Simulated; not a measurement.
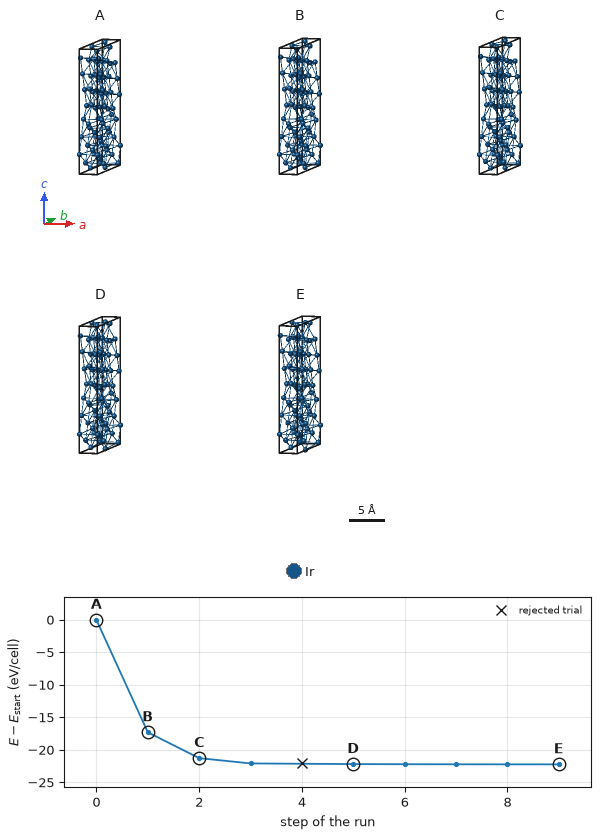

Frames of a relaxation of an interface cell of composition Ir, marked on the history of the run. A ball-and-stick model of the cell of the calculation (origin shifted), seen slightly off an axis.

Case: symmetric tilt boundary Sigma 11 (3 3 2), mirror on a plane, shift [0, 0.5].

All numbers below come from DFT PBE, scalar-relativistic, plane waves, PAW. Set-up: plane-wave cutoff 420 eV; k-point mesh 12 × 4 × 2; occupations gaussian; smearing width 0.1 eV; no spin polarisation; cell relaxed at fixed a, b, alpha, beta, gamma; force threshold 0.02 eV/Å; at most 60 steps.

### Describe the path.

The run was cut off at its time limit before it had confirmed the relaxation, so the last structure need not be the relaxed one. The largest moves relative to the cell, 0.57 Å, are those of Ir atoms. The drawn cell changes as follows: a unchanged at 2.737 Å, b unchanged at 12.838 Å, c 18.455 → 18.774 Å (+1.7 %); the volume changes by +1.7 %. Near-neighbour distances that change, for instance: Ir–Ir 3.383 → 2.797 Å, Ir–Ir 2.511 → 3.078 Å, Ir–Ir 2.035 → 2.590 Å, Ir–Ir 2.004 → 2.558 Å. New bonds form, among them: Ir–Ir (3.38 → 2.80 Å). After 8 accepted moves (9 points after the start) the energy has fallen by 22.216 eV per cell of the calculation. Largest force component: 32 eV/Å at the start, 0.033 eV/Å at the end. The pressure goes from 21.22 to −1.41 GPa. The line search rejected the trial step at point 4 of the run, counted from 0. From step 0 to 1: Ir atoms move most (0.19 Å), volume +0.8 %, energy −17.288 eV per cell of the calculation. From step 1 to 2: Ir atoms move most (0.19 Å), volume +0.8 %, energy −3.972 eV per cell of the calculation. From step 2 to 5: Ir atoms move most (0.30 Å), volume −0.1 %, energy −0.917 eV per cell of the calculation. From step 5 to 9: Ir atoms move most (0.19 Å), volume +0.3 %, energy −38.6 meV per cell of the calculation.

| step | E − E(0), meV/atom | largest force component, eV/Å | pressure, GPa | volume, Å³/atom | note |
| --- | --- | --- | --- | --- | --- |
| 0 | 0.00 | 32.4333 | 21.22 | 14.737 |  |
| 1 | -392.92 | 10.1455 | 7.18 | 14.849 |  |
| 2 | -483.18 | 3.4416 | 1.44 | 14.962 |  |
| 3 | -501.69 | 0.3523 | -0.50 | 14.941 |  |
| 4 | -498.82 | 0.4465 | -0.88 | 14.987 | rejected |
| 5 | -504.03 | 0.1277 | -0.60 | 14.941 |  |
| 6 | -504.45 | 0.1482 | -1.26 | 14.975 |  |
| 7 | -504.70 | 0.1035 | -1.28 | 14.979 |  |
| 8 | -504.87 | 0.0505 | -1.38 | 14.993 |  |
| 9 | -504.91 | 0.0326 | -1.41 | 14.992 |  |

A run of the PBE cell relaxation behind this (44 atoms in its input) was stopped at its time limit after 39 min of wall time on 4 threads of AMD EPYC 9R45 (Zen 5), with a peak memory of 8.5 GiB. Command: `dft run input.yaml --threads 4 --pin off --max-ram 11264MiB --backend cpu --events-out ev --progress --plain --runs-dir out`. The host was shared with other jobs. The program was a development build.
